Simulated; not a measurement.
**Single-point calculation of TiN (part 1 of 2)**

System: TiN (slab, 24 atoms in the cell).
Method: DFT PBE+D3(BJ), scalar-relativistic, plane waves, PAW, no spin polarisation.

The structure derives from an entry of the Crystallography Open Database. It belongs to a series of runs on one base structure; here: the slab at its places in the relaxed adsorbed structure. Figures and captions count atoms from 1; the log counts them from 0 in places.

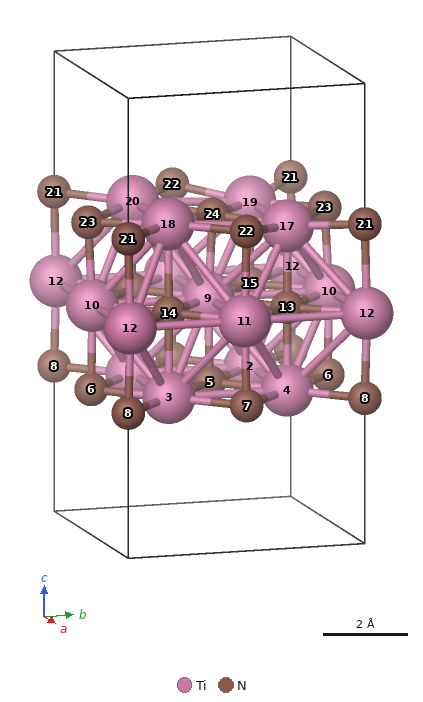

**Figure 1.** The structure as given in the input (ball-and-stick view of the cell of the calculation, with the vacuum cut short, seen slightly off an axis; atoms are numbered from 1 in the order of the input). An atom can appear more than once, as a periodic image. Near neighbours in the periodic cell (some may lie outside the picture): Ti has 5 N at 1.99 to 2.16 Å and 8 Ti at 2.83 to 3.12 Å; N has 5 Ti at 2.04 to 2.19 Å; Ti has 6 N at 2.04 to 2.19 Å and 12 Ti at 2.87 to 3.07 Å; N has 6 Ti at 1.99 to 2.16 Å.

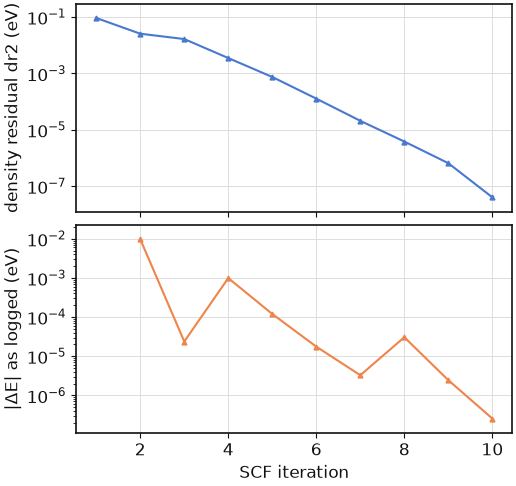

**Figure 2.** Convergence of the self-consistent field: density residual dr2 and size of the energy change against the SCF iteration. The residual falls at every step.

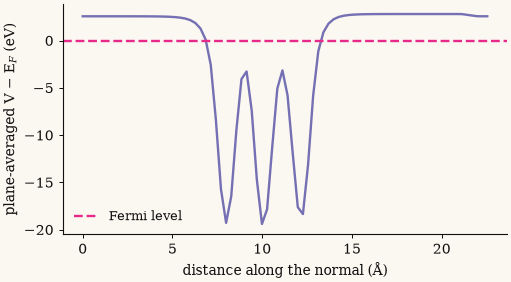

**Figure 3.** Plane average of the electrostatic potential energy of an electron across the cell, from the Fermi level. The vacuum level lies 2.81 eV above the Fermi level on the upper side and 2.57 eV on the lower.

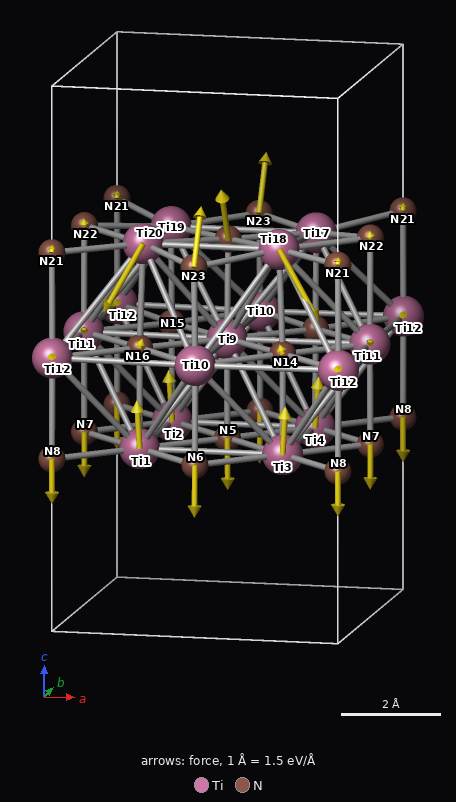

**Figure 4.** Forces on the atoms as yellow arrows (ball-and-stick view of the cell of the calculation, with the vacuum cut short, seen slightly off an axis; atoms are numbered from 1 in the order of the input); the smallest are left out. The largest act on Ti18, Ti20 (2.52 eV/Å); N23, N24 (1.98 eV/Å); N5, N6 (1.63 eV/Å); Ti2, Ti4 (1.60 eV/Å), among others. The geometry is not a stationary point of this energy.

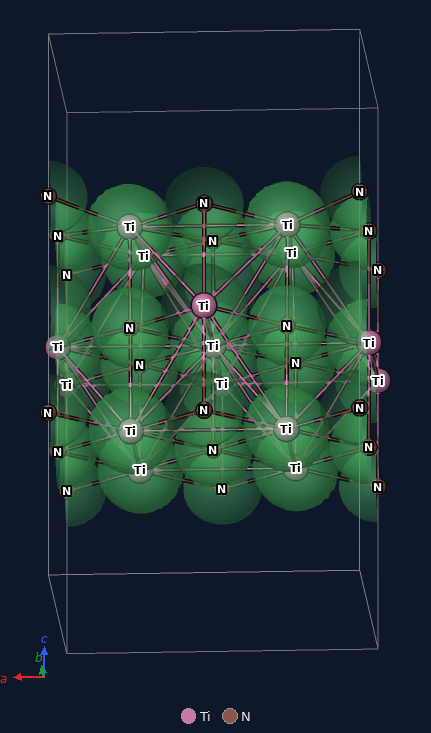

**Figure 5.** Isosurface of the valence charge density (pseudo) at 1 e/Å³ (green), seen at an oblique angle. Sticks mark near contacts. At this value the density breaks into separate islands; it holds about 65 % of the electrons treated as valence (semicore included). It is pinched off along the Ti–N (1.99 Å), Ti–Ti (2.83 Å), Ti–N (2.03 Å) and Ti–N (2.08 Å) contacts. On the grid the lowest density along these lines, outside the cores, is 0.68 e/Å³ (Ti–N, 1.99 Å), 0.23 e/Å³ (Ti–Ti, 2.83 Å), 0.62 e/Å³ (Ti–N, 2.03 Å) and 0.56 e/Å³ (Ti–N, 2.08 Å). The plotted fields are those of the smooth pseudo-waves, so they aren't physical inside the PAW spheres.

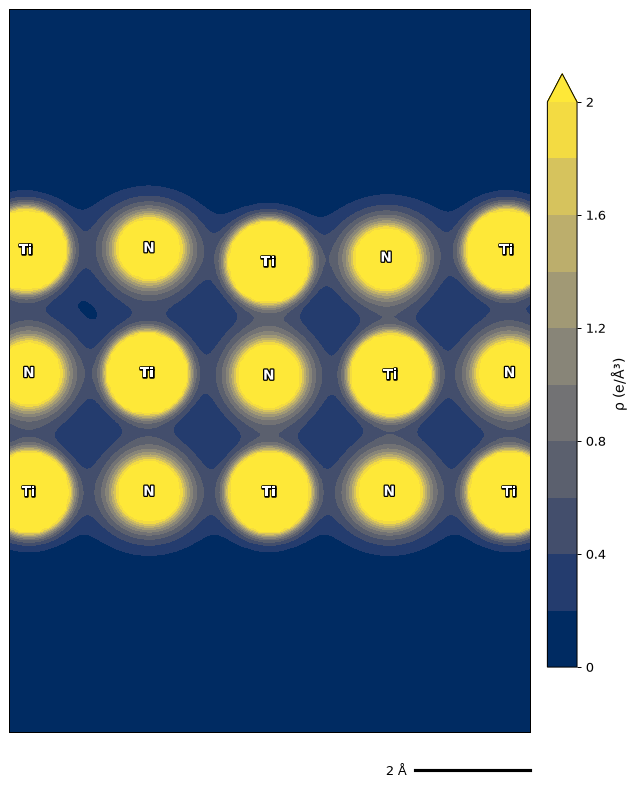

**Figure 6.** Valence charge density (pseudo) on the (110) plane of the calculation cell, a cut from vacuum to vacuum. The section cuts through Ti and N sites. Ti–N (1.99 Å): the density is about 0.68 e/Å³ at the midpoint. Ti–N (2.03 Å): ρ is about 0.62 e/Å³ halfway. Ti–N (2.10 Å): ρ at the midpoint is about 0.53 e/Å³. Ti–N (2.13 Å): the density is about 0.49 e/Å³ at the midpoint. Ti–N (2.19 Å): ρ is about 0.46 e/Å³ halfway. The density dies away to nearly zero in the vacuum.

The input and output of the run follow.

Input file
```yaml
crystal:
  lattice:
    - [5.9476498275, 0.0, 0.0]
    - [0.0, 5.9476498275, 0.0]
    - [0.0, 0.0, 22.8194748488]
  atoms:
    - { symbol: Ti, position: [0.25, 0.25, 0.3505777435] }
    - { symbol: Ti, position: [0.25, 0.75, 0.3505777435] }
    - { symbol: Ti, position: [0.75, 0.25, 0.3505777435] }
    - { symbol: Ti, position: [0.75, 0.75, 0.3505777435] }
    - { symbol: "N", position: [0.5, 0.5, 0.3505777435] }
    - { symbol: "N", position: [0.5, 0.0, 0.3505777435] }
    - { symbol: "N", position: [0.0, 0.5, 0.3505777435] }
    - { symbol: "N", position: [0.0, 0.0, 0.3505777435] }
    - { symbol: Ti, position: [0.4999951958, 0.4950937221, 0.4406453926] }
    - { symbol: Ti, position: [0.5000048042, 0.0049062779, 0.4406453926] }
    - { symbol: Ti, position: [-2.045e-07, 0.4915513613, 0.4416161397] }
    - { symbol: Ti, position: [2.045e-07, 0.0084486387, 0.4416161397] }
    - { symbol: "N", position: [0.751552257, 0.7499989573, 0.4396370782] }
    - { symbol: "N", position: [0.7501504577, 0.2500007928, 0.4416361992] }
    - { symbol: "N", position: [0.248447743, 0.7500010427, 0.4396370782] }
    - { symbol: "N", position: [0.2498495423, 0.2499992072, 0.4416361992] }
    - { symbol: Ti, position: [0.7533513057, 0.7500068515, 0.5269223102] }
    - { symbol: Ti, position: [0.7377612387, 0.2500129584, 0.5361456939] }
    - { symbol: Ti, position: [0.2466486943, 0.7499931485, 0.5269223102] }
    - { symbol: Ti, position: [0.2622387613, 0.2499870416, 0.5361456939] }
    - { symbol: "N", position: [3.5918e-06, -0.0001549337, 0.5373459311] }
    - { symbol: "N", position: [-3.5918e-06, 0.5001549337, 0.5373459311] }
    - { symbol: "N", position: [0.5000080766, -0.0131825391, 0.5300815421] }
    - { symbol: "N", position: [0.4999919234, 0.5131825391, 0.5300815421] }
basis:
  ecutwfc: 420
kpoints:
  mp_grid: { grid: [3, 3, 1] }
hamiltonian:
  xc: pbe
  dispersion: d3bj
scf:
  occupations: { method: gaussian, width: 0.1 }
output:
  forces: true
  eigenvalues: true
  write_density: true
  volumetric_format: npy
efield:
  axis: 3
  dipole_correction: true
  ramp_width: 0.04
```

Launch command:
```bash
dft run input.yaml --threads 8 --pin off --max-ram 20480MiB --backend cpu --events-out ev --progress --plain --runs-dir out
```

What the program printed
```
Warning: at least one further symmetry operation maps every atom of the structure, as the run holds it, onto an atom to within 2.59e-5 (fractional), and is not used: no operation is sought that the atoms, as the run holds them, miss by more than 2.00e-5, twice crystal.symmetry.tolerance (1.0e-5). The run uses 2 unitary operations. The run imposes no operation that its atoms and lattice do not hold. Figures that only the operations left out would make equal are not made equal, and some can differ by far more than the structure misses those operations by: interpolated phonon frequencies and what the tetrahedron methods give by atom among them (crystal.symmetry.tolerance lists what is known). If the more symmetric structure is meant (of a frozen-density pass: in the run whose state it reads), write the positions to more decimals or symmetrise them. If the atoms are displaced on purpose, the operation is rightly left out
Engine: dft, aarch64-unknown-linux-gnu
Pseudopotentials: kind: paw
Pseudopotential: Ti, paw, valence charge 12, recommended cutoff 420 eV (normal), Ti.paw
Pseudopotential: N, paw, valence charge 5, recommended cutoff 420 eV (normal), N.paw
Functional definition: PBE
  parameter kappa = 0.804
  parameter beta = 0.06672455060314922
  exchange = pbe_x(kappa = kappa, mu = beta*pi^2/3)
  correlation = pbe_c(beta = beta)
Crystal: 24 atoms, lattice volume = 807.228 Å³
Basis set: ecut = 420 eV, 15733 PW (Γ), exchange–correlation on 80×80×320 points (8 copies of the dense FFT grid, shifted against one another)
Bands: 126, of which v1, the nominal top of the filled ones, is band 102 counted from 1 (101 counted from 0)
Symmetry: 2 space group operations
Space group: P2 (ITA 3), of the structure as read, at distance tolerance 9.3e-5 Å
k-points: 5 of 9
Non-local potential: Ti, projectors of the file, l = 0: 3, l = 1: 2, l = 2: 3, l = 3: 1
Non-local potential: N, projectors of the file, l = 0: 2, l = 1: 2, l = 2: 1
PAW form: soft (Blöchl's): semilocal exchange-correlation on the pseudo side does not see the compensation charge
PAW one-centre angular grid: Ti, 590 points (default); XC on 64 Gauss nodes
PAW one-centre angular grid: N, 110 points (default); XC on 64 Gauss nodes
Initial density: superposition of atomic densities (neutral atoms: chi_scale 0, normalization atom), corrected by the library's trained network
Initial wavefunctions: pseudopotential atomic-orbital guess
Functional: x = pbe(κ = 0.804, μ = 0.2195149727645171), c = pbe(β = 0.06672455060314922)
```

Time and hardware: the PBE+D3(BJ) single point behind this (24 atoms in its input) took 11 s (wall time) on 8 threads of Arm Neoverse V1, with a peak memory of 2.4 GiB. The host was shared, and the program was a development build.
